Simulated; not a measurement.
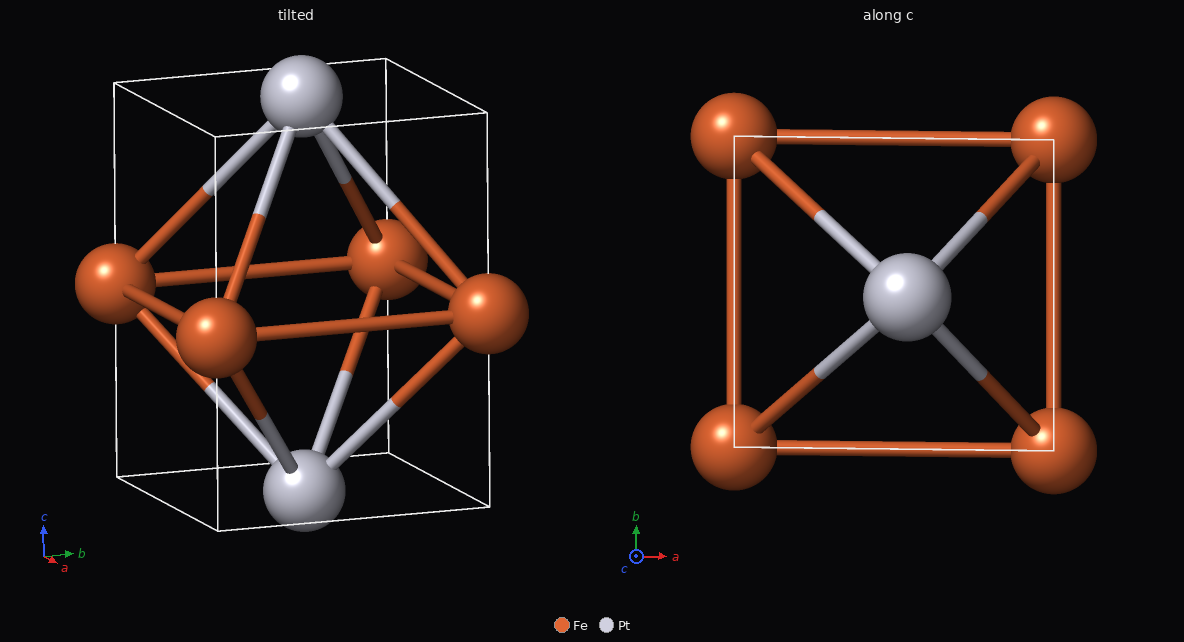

Ball-and-stick representation of a periodic structure, projected slightly off an axis and along the c axis. The unit cell is outlined; an atom on or near a face, edge or corner is repeated at each equivalent position. Cell: a = 2.73 Å, b = 2.65 Å, c = 3.66 Å, α = 89.06°, β = 91.17°, γ = 90.69°.

The model was built from a structure as deposited in the Crystallography Open Database. The cell was then strained or its atoms displaced on purpose. The program was used for an electronic-structure calculation on it.

In words:

It has the composition FePt. The space group is P1: only translations remain. It is a distorted form of a primitive tetragonal structure, space group P4/mmm (No. 123) within 0.45 Å: CuAu (L1₀) type. The cell has 2 atoms, namely 1 Fe, 1 Pt.

Level of theory: DFT PBEsol, scalar-relativistic, plane waves, PAW. Settings were plane waves up to 420 eV, k-points on a 12×12×10 grid, Gaussian smearing of 0.15 eV, collinear spins.

Which atoms carry magnetic moments in this run, and how do they order?

The state reached is ferromagnetic. Sizes: Fe 2.8 μB and Pt 0.4 μB; net moment 3.2 μB in the run's cell of 2 atoms.

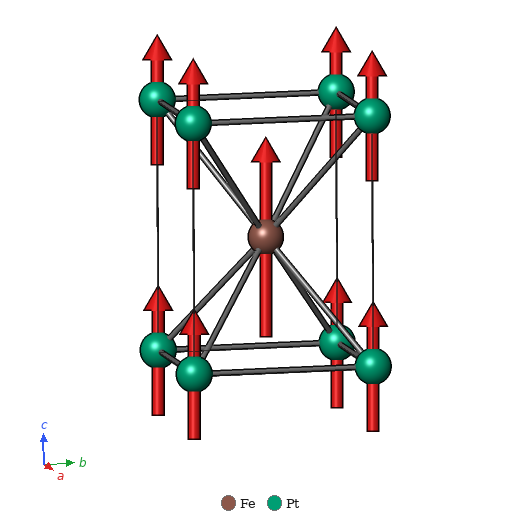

Site moments above 0.25 μB as arrows, small induced ones on non-metal atoms left out (red along the largest or up, blue against, purple across). The run's cell of 2 atoms is drawn, so axes and origin can differ from the first picture.

Metal or not?

No gap: in this calculation bands cross the Fermi level.

Is the structure relaxed at this level of theory?

No. The largest force is 1.09 eV/Å. The pressure is 5.1 GPa. The stress isn't hydrostatic: its largest component is 9.0 GPa in size.

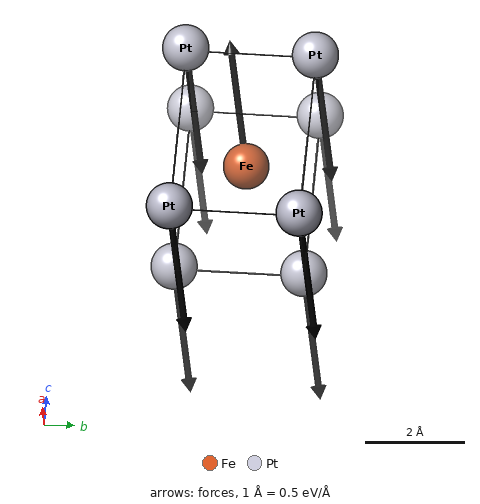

The forces as arrows. The run's cell of 2 atoms is drawn, so axes and origin can differ from the first picture.

The PBEsol single point behind this (2 atoms in its input) took 2 min of wall time on one thread of Intel Xeon Platinum 8375C (Ice Lake), with a peak memory of 1.1 GiB. Command: `dft run input.yaml --threads 1 --pin off --max-ram 2560MiB --backend cpu --events-out ev --progress --plain --runs-dir out`. The host was shared, and the program was a development build.
